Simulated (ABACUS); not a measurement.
Electronic-structure run of InPd (part 2 of 2)

The same run, continued: InPd (Pm-3m, 2 atoms in the cell); Kohn-Sham DFT of a periodic cell, PBE, SPMS ONCV 1.0 PBE, no spin polarisation (ABACUS 3.10.1); cutoff 1360.57 eV, fermi-dirac of 0.05 eV. The structure derives from a Materials Project entry. It belongs to a series of runs on one base structure; here: bands on the converged density.

Geometry of the input (Å; fractional positions):
```
3.2719  0.0000  0.0000
0.0000  3.2719  0.0000
0.0000  0.0000  3.2719
In 0.0000  0.0000  0.0000
Pd 0.5000  0.5000  0.5000
```

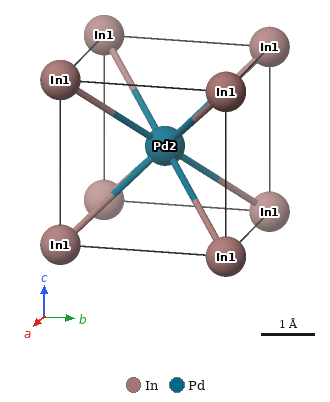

Fig. 1: The structure as given in the input (ball-and-stick view of the cell of the calculation, seen slightly off an axis; atoms are numbered from 1 in the order of the input).

What the program printed, continued
```
Find the coordinate range of the input atom(unit:lat0).
                                  min_tau = [ -13.1, -13.1, -13.1 ]
                                  max_tau = [ 14.7, 14.7, 14.7 ]
                                BoxNumber = [ 9, 9, 9 ]

 SETUP EXTENDED REAL SPACE GRID FOR GRID INTEGRATION
                          real space grid = [ 40, 40, 40 ]
                 big cell numbers in grid = [ 8, 8, 8 ]
             meshcell numbers in big cell = [ 5, 5, 5 ]
                        extended fft grid = [ 11, 11, 11 ]
                dimension of extened grid = [ 31, 31, 31 ]
                            UnitCellTotal = 125
              Atom number in sub-FFT-grid = 2
    Local orbitals number in sub-FFT-grid = 44
                                ParaV.nnr = 40818
                                 init_chg = file
 try to read charge from file
 Read in the charge density: OUT.InPd//InPd-CHARGE-DENSITY.restart

 LCAO ALGORITHM --------------- ION=   1  ELEC=   1--------------------------------
[... levels at 62 k points of this process ...]

 Density error is 0.00000000000
----------------------------------------------------------
     Energy           Rydberg                 eV
----------------------------------------------------------
 E_KohnSham     -390.0003681302      -5306.2272286684
 E_KS(sigma->0) -390.0001866998      -5306.2247601817
 E_Harris       -390.0003681302      -5306.2272286684
 E_band         -8.3487158606        -113.5901066867
 E_one_elec     -103.1231246720      -1403.0620911041
 E_Hartree      75.4510459256        1026.5641446483
 E_xc           -75.3954656906       -1025.8079367556
 E_Ewald        -286.9324608325      -3903.9164084836
 E_entropy(-TS) -0.0003628607        -0.0049369733
 E_descf        0.0000000000         0.0000000000
 E_exx          0.0000000000         0.0000000000
 E_Fermi        1.3379065556         18.2031525484
----------------------------------------------------------

 charge density convergence is achieved
 final etot is -5306.2272287 eV
 EFERMI = 18.203152548 eV

 STATE ENERGY(eV) AND OCCUPATIONS    NSPIN == 1
 1/62 kpoint (Cartesian) = 0.0000 0.0000 0.0000 (986 pws)
       1       -66.6797      0.0322581
       2       -32.5069      0.0322581
       3       -32.5069      0.0322581
       4       -32.5069      0.0322581
       5        2.65786      0.0322581
       6        2.65786      0.0322581
       7        3.05843      0.0322581
       8        3.05843      0.0322581
       9        3.05843      0.0322581
      10        7.66124      0.0322581
      11        13.9352      0.0322581
      12        13.9352      0.0322581
      13        15.4853      0.0322581
      14        15.4853      0.0322581
      15        15.4853      0.0322581
      16        22.3134    6.41498e-38
      17        22.3134    6.41498e-38
      18        22.3134    6.41498e-38
      19        27.2557    7.56821e-81
      20        28.3390        0.00000
      21        28.3390        0.00000
      22        39.5873        0.00000
      23        39.5873        0.00000
      24        39.5873        0.00000
      25        41.7427        0.00000
      26        41.7427        0.00000

 2/62 kpoint (Cartesian) = 0.0000 0.015282 0.0000 (992 pws)
       1       -66.6797      0.0322581
       2       -32.5077      0.0322581
       3       -32.5069      0.0322581
       4       -32.5069      0.0322581
       5        2.65925      0.0322581
       6        2.66642      0.0322581
       7        3.05586      0.0322581
       8        3.05586      0.0322581
       9        3.05920      0.0322581
      10        7.70019      0.0322581
      11        13.9364      0.0322581
      12        13.9422      0.0322581
      13        15.4554      0.0322581
      14        15.4554      0.0322581
      15        15.4842      0.0322581
      16        21.9706    6.09835e-35
      17        22.3913    1.35247e-38
      18        22.3913    1.35247e-38
      19        27.4212    2.76683e-82
      20        28.3259        0.00000
      21        28.6008        0.00000
      22        39.0427        0.00000
      23        39.0427        0.00000
      24        39.0539        0.00000
      25        41.0994        0.00000
      26        41.0994        0.00000

 3/62 kpoint (Cartesian) = 0.0000 0.030563 0.0000 (998 pws)
       1       -66.6796      0.0322581
       2       -32.5100      0.0322581
       3       -32.5067      0.0322581
       4       -32.5067      0.0322581
       5        2.66325      0.0322581
       6        2.69123      0.0322581
       7        3.04843      0.0322581
       8        3.04843      0.0322581
       9        3.06143      0.0322581
      10        7.81763      0.0322581
      11        13.9397      0.0322581
      12        13.9596      0.0322581
      13        15.3711      0.0322581
      14        15.3711      0.0322581
      15        15.4810      0.0322581
      16        21.1528    7.72876e-28
      17        22.6192    1.41551e-40
      18        22.6192    1.41551e-40
      19        27.6177    5.43235e-84
      20        28.2873        0.00000
      21        29.4727        0.00000
      22        37.7677        0.00000
      23        37.7677        0.00000
      24        38.0046        0.00000
      25        39.2374        0.00000
      26        40.9507        0.00000

 4/62 kpoint (Cartesian) = 0.0000 0.045845 0.0000 (1000 pws)
       1       -66.6794      0.0322581
       2       -32.5136      0.0322581
       3       -32.5064      0.0322581
       4       -32.5064      0.0322581
       5        2.66950      0.0322581
       6        2.72982      0.0322581
       7        3.03687      0.0322581
       8        3.03687      0.0322581
       9        3.06491      0.0322581
      10        8.01439      0.0322581
      11        13.9449      0.0322581
      12        13.9750      0.0322581
      13        15.2464      0.0322581
      14        15.2464      0.0322581
      15        15.4761      0.0322581
      16        20.1610    3.18416e-19
      17        22.9828    9.83508e-44
      18        22.9828    9.83508e-44
      19        27.7280    5.97920e-85
      20        28.2251        0.00000
      21        30.7764        0.00000
      22        36.3721        0.00000
      23        36.3721        0.00000
      24        36.9419        0.00000
      25        37.5361        0.00000
      26        41.0946        0.00000

 5/62 kpoint (Cartesian) = 0.0000 0.061127 0.0000 (1000 pws)
       1       -66.6792      0.0322581
       2       -32.5181      0.0322581
       3       -32.5061      0.0322581
       4       -32.5061      0.0322581
       5        2.67739      0.0322581
       6        2.77835      0.0322581
       7        3.02236      0.0322581
       8        3.02236      0.0322581
       9        3.06929      0.0322581
      10        8.29005      0.0322581
      11        13.9514      0.0322581
      12        13.9630      0.0322581
      13        15.0990      0.0322581
      14        15.0990      0.0322581
      15        15.4701      0.0322581
      16        19.1700    1.29053e-10
      17        23.4630    6.63783e-48
      18        23.4630    6.63783e-48
      19        27.8253    8.55151e-86
      20        28.1433    1.47889e-88
      21        32.2732        0.00000
      22        35.0190        0.00000
      23        35.0190        0.00000
      24        36.0105        0.00000
      25        36.0743        0.00000
      26        41.2008        0.00000

 6/62 kpoint (Cartesian) = 0.0000 0.076409 0.0000 (999 pws)
       1       -66.6789      0.0322581
       2       -32.5231      0.0322581
       3       -32.5058      0.0322581
       4       -32.5058      0.0322581
       5        2.68614      0.0322581
       6        2.83201      0.0322581
       7        3.00635      0.0322581
       8        3.00635      0.0322581
       9        3.07414      0.0322581
      10        8.64286      0.0322581
      11        13.8819      0.0322581
      12        13.9586      0.0322581
      13        14.9465      0.0322581
      14        14.9465      0.0322581
      15        15.4636      0.0322581
      16        18.2818     0.00554329
      17        24.0404    6.40763e-53
      18        24.0404    6.40763e-53
      19        27.9468    7.52143e-87
      20        28.0482    9.90163e-88
      21        33.5492        0.00000
      22        33.7325        0.00000
      23        33.7325        0.00000
      24        35.1936        0.00000
      25        35.2439        0.00000
      26        40.9870        0.00000

[... levels at 56 further k points ...]

 --------------------------------------------
 !FINAL_ETOT_IS -5306.227228668374 eV
 --------------------------------------------

 Output bands in file: OUT.InPd/BANDS_1.dat
```

Standard output
```
ABACUS v3.10.1

               Atomic-orbital Based Ab-initio Computation at UStc

%%%%%%%%%%%%%%%%%%%%%%%%%%%%%%%%%%%%%%%%%%%%%%%%%%%%%%%%%%%%%%%%%%%%%%%%%%%%%%%%%%%%%%%%%%%%%%%%%%%%%%%%%
 Warning: the number of valence electrons in pseudopotential > 3 for In: [Kr] 4d10 5s2 5p1
 Warning: the number of valence electrons in pseudopotential > 10 for Pd: [Kr] 4d10
 Pseudopotentials with additional electrons can yield (more) accurate outcomes, but may be less efficient.
 If you're confident that your chosen pseudopotential is appropriate, you can safely ignore this warning.
%%%%%%%%%%%%%%%%%%%%%%%%%%%%%%%%%%%%%%%%%%%%%%%%%%%%%%%%%%%%%%%%%%%%%%%%%%%%%%%%%%%%%%%%%%%%%%%%%%%%%%%%%

 UNIFORM GRID DIM        : 40 * 40 * 40
 UNIFORM GRID DIM(BIG)   : 8 * 8 * 8
 ---------------------------------------------------------
 ---------------------------------------------------------
 SPIN    KPOINTS         PROCESSORS  THREADS     NBASE
 1       62              4           4           44
 ---------------------------------------------------------
 Use Systematically Improvable Atomic bases
 ---------------------------------------------------------
 ELEMENT ORBITALS        NBASE       NATOM       XC
 In      2s2p2d-8au      18          1
 Pd      3s2p2d1f-7au    26          1
 ---------------------------------------------------------
 Initial plane wave basis and FFT box
 ---------------------------------------------------------
 -------------------------------------------
 NONSELF-CONSISTENT :
 -------------------------------------------
 START CHARGE      : file
 ITER       ETOT/eV          EDIFF/eV         DRHO
 GE1     -5.30622723e+03   0.00000000e+00   0.0000e+00
```
